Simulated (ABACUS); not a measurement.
## Geometry relaxation of Pb (part 2 of 2)

Pb (1 atom in the cell); Kohn-Sham DFT of a periodic cell, B86bPBE, SG15 ONCV 1.2 PBE, no spin polarisation (ABACUS 3.10.1); cutoff 857.16 eV, 7×7×7 k-mesh, fermi-dirac of 0.05 eV. The structure derives from an entry of the Crystallography Open Database.

Geometry of the input (Å; fractional positions):
```
0.0000  2.4750  2.4750
2.4750  0.0000  2.4750
2.4750  2.4750  0.0000
Pb 0.0000  0.0000  0.0000
```

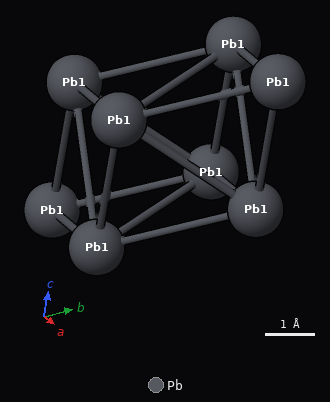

*The geometry at step 2 of the log (ball-and-stick view of the cell of the calculation, seen slightly off an axis; atoms are numbered from 1 in the order of the input).*

**The program's output, continued**
```
 PW ALGORITHM --------------- ION=   1  ELEC=   1--------------------------------
 Notice: Threshold on eigenvalues was too large.
 hsover_error=0.14 > DRHO=0.0070211
 Origin diag ethr = 0.01
 New diag ethr = 5.01507e-05

 Density error is 0.00705464184865
                          Error Threshold = 5.01507112682e-05
----------------------------------------------------------
     Energy           Rydberg                 eV
----------------------------------------------------------
 E_KohnSham     -112.9537857982      -1536.8150975273
 E_Harris       -113.5765108004      -1545.2877058445
 E_Fermi        0.8263090083         11.2425108214
----------------------------------------------------------

 PW ALGORITHM --------------- ION=   1  ELEC=   2--------------------------------

 Density error is 0.000159131871104
                          Error Threshold = 5.03902989189e-05
----------------------------------------------------------
     Energy           Rydberg                 eV
----------------------------------------------------------
 E_KohnSham     -112.9550706741      -1536.8325791609
 E_Harris       -112.9855576409      -1537.2473756234
 E_Fermi        0.8196098454         11.1513640347
----------------------------------------------------------

 PW ALGORITHM --------------- ION=   1  ELEC=   3--------------------------------

 Density error is 1.93236124569e-05
                          Error Threshold = 1.13665622217e-06
----------------------------------------------------------
     Energy           Rydberg                 eV
----------------------------------------------------------
 E_KohnSham     -112.9550825011      -1536.8327400756
 E_Harris       -112.9648128825      -1536.9651287052
 E_Fermi        0.8185811074         11.1373673362
----------------------------------------------------------

 PW ALGORITHM --------------- ION=   1  ELEC=   4--------------------------------

 Density error is 1.23261976924e-07
                          Error Threshold = 1.38025803264e-07
----------------------------------------------------------
     Energy           Rydberg                 eV
----------------------------------------------------------
 E_KohnSham     -112.9550832741      -1536.8327505924
 E_Harris       -112.9562865216      -1536.8491216137
 E_Fermi        0.8180617612         11.1303012678
----------------------------------------------------------

 PW ALGORITHM --------------- ION=   1  ELEC=   5--------------------------------

 Density error is 4.83058158337e-08
                          Error Threshold = 8.80442692312e-10
----------------------------------------------------------
     Energy           Rydberg                 eV
----------------------------------------------------------
 E_KohnSham     -112.9550832974      -1536.8327509093
 E_Harris       -112.9560273577      -1536.8455955084
 E_Fermi        0.8180659877         11.1303587727
----------------------------------------------------------

 PW ALGORITHM --------------- ION=   1  ELEC=   6--------------------------------

 Density error is 2.30978328463e-08
                          Error Threshold = 3.45041541669e-10
----------------------------------------------------------
     Energy           Rydberg                 eV
----------------------------------------------------------
 E_KohnSham     -112.9550833037      -1536.8327509954
 E_Harris       -112.9541691671      -1536.8203135282
 E_Fermi        0.8180628566         11.1303161720
----------------------------------------------------------

 PW ALGORITHM --------------- ION=   1  ELEC=   7--------------------------------

 Density error is 2.10991030337e-10
                          Error Threshold = 1.64984520331e-10
----------------------------------------------------------
     Energy           Rydberg                 eV
----------------------------------------------------------
 E_KohnSham     -112.9550833068      -1536.8327510369
 E_KS(sigma->0) -112.9549697890      -1536.8312065483
 E_Harris       -112.9550011600      -1536.8316333728
 E_band         -2.4213943652        -32.9447604721
 E_one_elec     -26.0569371869       -354.5228181706
 E_Hartree      20.9454431959        284.9773745991
 E_xc           -14.0657488566       -191.3743310872
 E_Ewald        -93.7776134235       -1275.9098874009
 E_entropy(-TS) -0.0002270356        -0.0030889773
 E_descf        0.0000000000         0.0000000000
 E_exx          0.0000000000         0.0000000000
 E_Fermi        0.8180656497         11.1303541738
----------------------------------------------------------

 charge density convergence is achieved
 final etot is -1536.832751 eV
 EFERMI = 11.130354174 eV

 STATE ENERGY(eV) AND OCCUPATIONS    NSPIN == 1
 1/5 kpoint (Cartesian) = 0.0000 0.0000 0.0000 (1837 pws)
       1       -5.85883     0.00583090
       2       -5.85883     0.00583090
       3       -5.85883     0.00583090
       4       -5.74700     0.00583090
       5       -5.74700     0.00583090
       6     -0.0781629     0.00583090
       7        18.0442    5.16018e-63
       8        18.0442    5.16018e-63
       9        18.0442    5.16018e-63
      10        20.9497    2.98903e-88
      11        21.6761        0.00000

 2/5 kpoint (Cartesian) = 0.028172 0.028172 0.028172 (1874 pws)
       1       -5.85880      0.0466472
       2       -5.83930      0.0466472
       3       -5.83930      0.0466472
       4       -5.74501      0.0466472
       5       -5.74501      0.0466472
       6       0.284213      0.0466472
       7        14.9233    5.29256e-35
       8        17.6460    1.18699e-58
       9        17.6460    1.18699e-58
      10        20.2637    2.17452e-81
      11        23.2663        0.00000

 3/5 kpoint (Cartesian) = 0.056344 0.056344 0.056344 (1871 pws)
       1       -5.86353      0.0466472
       2       -5.83221      0.0466472
       3       -5.83221      0.0466472
       4       -5.70260      0.0466472
       5       -5.70260      0.0466472
       6        1.34358      0.0466472
       7        10.9081      0.0461065
       8        16.9284    2.03254e-52
       9        16.9284    2.03254e-52
      10        19.8448    9.46133e-78
      11        21.9913        0.00000

 4/5 kpoint (Cartesian) = 0.084516 0.084516 0.084516 (1868 pws)
       1       -5.87152      0.0466472
       2       -5.84651      0.0466472
       3       -5.84651      0.0466472
       4       -5.64746      0.0466472
       5       -5.64746      0.0466472
       6        2.78414      0.0466472
       7        7.90672      0.0466472
       8        16.4454    3.18379e-48
       9        16.4454    3.18379e-48
      10        19.9426    1.33742e-78
      11        20.7139    2.67325e-85

 5/5 kpoint (Cartesian) = 0.0000 0.0000 0.056344 (1872 pws)
       1       -5.88291      0.0349854
       2       -5.81436      0.0349854
       3       -5.81436      0.0349854
       4       -5.77287      0.0349854
       5       -5.72841      0.0349854
       6       0.404894      0.0349854
       7        15.6818    1.02495e-41
       8        16.5142    6.03226e-49
       9        16.5142    6.03226e-49
      10        19.6563    3.08184e-76
      11        21.4720        0.00000

------------------------------------------------------------------------------------------
 TOTAL-FORCE (eV/Angstrom)
------------------------------------------------------------------------------------------
                       Pb1         0.0000000000         0.0000000000         0.0000000000
------------------------------------------------------------------------------------------

----------------------------------------------------------------
 TOTAL-STRESS (KBAR)
----------------------------------------------------------------
         0.0907817546        -0.0000000000        -0.0000000000
         0.0000000000         0.0907817546        -0.0000000000
         0.0000000000        -0.0000000000         0.0907817546
----------------------------------------------------------------
 TOTAL-PRESSURE: 0.090782 KBAR

 --------------------------------------------
 !FINAL_ETOT_IS -1536.8327510369324500 eV
 --------------------------------------------
```

**File opt.log**
```
      Step          Energy          fmax
BFGS:    0    -1536.810137        0.646878
BFGS:    1    -1536.824321        0.389248
BFGS:    2    -1536.832718        0.024005
BFGS:    3    -1536.832751        0.001847
```

**Standard output**
```
ABACUS v3.10.1

               Atomic-orbital Based Ab-initio Computation at UStc

 dft_functional readin is: GGA_X_B86_MGC+GGA_C_PBE
 dft_functional in pseudopot file is: PBE
 Please make sure this is what you need

%%%%%%%%%%%%%%%%%%%%%%%%%%%%%%%%%%%%%%%%%%%%%%%%%%%%%%%%%%%%%%%%%%%%%%%%%%%%%%%%%%%%%%%%%%%%%%%%%%%%%%%%%
 Warning: the number of valence electrons in pseudopotential > 4 for Pb: [Xe] 4f14 5d10 6s2 6p2
 Pseudopotentials with additional electrons can yield (more) accurate outcomes, but may be less efficient.
 If you're confident that your chosen pseudopotential is appropriate, you can safely ignore this warning.
%%%%%%%%%%%%%%%%%%%%%%%%%%%%%%%%%%%%%%%%%%%%%%%%%%%%%%%%%%%%%%%%%%%%%%%%%%%%%%%%%%%%%%%%%%%%%%%%%%%%%%%%%

 UNIFORM GRID DIM        : 36 * 36 * 36
 UNIFORM GRID DIM(BIG)   : 36 * 36 * 36
func,idGGA_X_B86_MGC 105
func,idGGA_C_PBE 130
 ---------------------------------------------------------
 Self-consistent calculations for electrons
 ---------------------------------------------------------
 SPIN    KPOINTS         PROCESSORS  THREADS
 1       20              4           4
 ---------------------------------------------------------
 Use plane wave basis
 ---------------------------------------------------------
 ELEMENT NATOM       XC
 Pb      1
 ---------------------------------------------------------
 Initial plane wave basis and FFT box
 ---------------------------------------------------------
 -------------------------------------------
 SELF-CONSISTENT :
 -------------------------------------------
 START CHARGE      : atomic
 ITER       ETOT/eV          EDIFF/eV         DRHO
 DA1     -1.53681510e+03   0.00000000e+00   7.0546e-03
 DA2     -1.53683258e+03  -1.74816337e-02   1.5913e-04
 DA3     -1.53683274e+03  -1.60914722e-04   1.9324e-05
 DA4     -1.53683275e+03  -1.05167339e-05   1.2326e-07
 DA5     -1.53683275e+03  -3.16938181e-07   4.8306e-08
 DA6     -1.53683275e+03  -8.60486333e-08   2.3098e-08
 DA7     -1.53683275e+03  -4.15730421e-08   2.1099e-10
----------------------------------------------------------------
 TOTAL-STRESS (KBAR)
----------------------------------------------------------------
         0.0907817546        -0.0000000000        -0.0000000000
         0.0000000000         0.0907817546        -0.0000000000
         0.0000000000        -0.0000000000         0.0907817546
----------------------------------------------------------------
 TOTAL-PRESSURE: 0.090782 KBAR
```

**Trajectory as extended XYZ (Å, eV, eV/Å), 4 frames, from step=0 to step=3**
```
1
Lattice="0.0000 2.4750 2.4750 2.4750 0.0000 2.4750 2.4750 2.4750 0.0000" Properties=species:S:1:pos:R:3:forces:R:3 step=0 energy=-1536.81014 pressure_GPa=3.42
Pb    0.0000    0.0000    0.0000    0.0000   0.0000   0.0000
1
Lattice="0.0000 2.4980 2.4980 2.4980 0.0000 2.4980 2.4980 2.4980 0.0000" Properties=species:S:1:pos:R:3:forces:R:3 step=1 energy=-1536.82432 pressure_GPa=2.00
Pb    0.0000    0.0000    0.0000    0.0000   0.0000   0.0000
1
Lattice="-0.0000 2.5331 2.5331 2.5331 0.0000 2.5331 2.5331 2.5331 0.0000" Properties=species:S:1:pos:R:3:forces:R:3 step=2 energy=-1536.83272 pressure_GPa=0.12
Pb    0.0000    0.0000    0.0000    0.0000   0.0000   0.0000
1
Lattice="-0.0000 2.5354 2.5354 2.5354 0.0000 2.5354 2.5354 2.5354 0.0000" Properties=species:S:1:pos:R:3:forces:R:3 step=3 energy=-1536.83275 pressure_GPa=0.01
Pb    0.0000    0.0000    0.0000    0.0000   0.0000   0.0000
```

**Summary**

- outcome: converged
- space group (tolerance 0.01 Å): Fm-3m (225)
- electrons treated: 14
- free energy: −1536.8328 eV
- Fermi energy: 11.130 eV
- gap on the k-point mesh: none (metallic)
- pressure: 0.01 GPa
- final volume: 32.60 Å³
- largest force (length of the vector) at the end: under 0.001 eV/Å
- final cell: a = 3.586 Å, b = 3.586 Å, c = 3.586 Å, α = 60.00°, β = 60.00°, γ = 60.00°

**Remarks**

Spin–orbit coupling is left out, which matters for Pb.

Hardware: 4 MPI ranks of Intel Xeon Platinum 8259CL (Skylake/Cascade Lake). The host was shared with other jobs.
